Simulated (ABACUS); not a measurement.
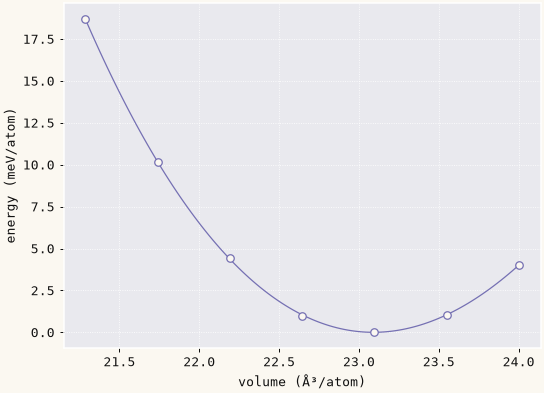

The figure shows the energy against volume.

Calculation (ABACUS 3.10.1): DFT in plane waves or numerical atomic orbitals with pseudopotentials, no spin polarisation; energies at scaled volumes of the given cell, shape and fractions fixed, counted from the fit's minimum, third-order Birch-Murnaghan fit. Level: PBE.

Q: For which of these solids was it computed?
A. Mg, I4/mmm (No. 139)
B. ZrSe₂, P-3m1 (No. 164)
C. Ta₂C, P-3m1 (No. 164)

A: A, Mg: energy from 0.02 meV/atom to 18.72 meV/atom, V0 23.09 Å³/atom, B0 37.8 GPa. The others give: ZrSe₂, energy from 0.38 meV/atom to 53.20 meV/atom, V0 26.51 Å³/atom, B0 75.4 GPa; Ta₂C, energy from 0.32 meV/atom to 73.92 meV/atom, V0 13.98 Å³/atom, B0 274 GPa.

For Mg, limits of the calculation: home made orbitals; the atomic fractions, and in a volume scan the shape, are frozen while scaling, which makes layered, chain and framework solids too stiff.

For Ta₂C, limits of the calculation: home made orbitals; the atomic fractions, and in a volume scan the shape, are frozen while scaling, which makes layered, chain and framework solids too stiff.

For ZrSe₂, limits of the calculation: home made orbitals; the atomic fractions, and in a volume scan the shape, are frozen while scaling, which makes layered, chain and framework solids too stiff.

Run times: 24 timed runs behind this (PBE equation of state) took 2.4 to 89 s of wall time each (median 10 s), on 4 MPI ranks of various AMD EPYC and Intel Xeon processors. Launch command: `OMP_NUM_THREADS=1 mpirun -np 4 abacus > log`. The hosts were shared with other jobs, which can slow a run.
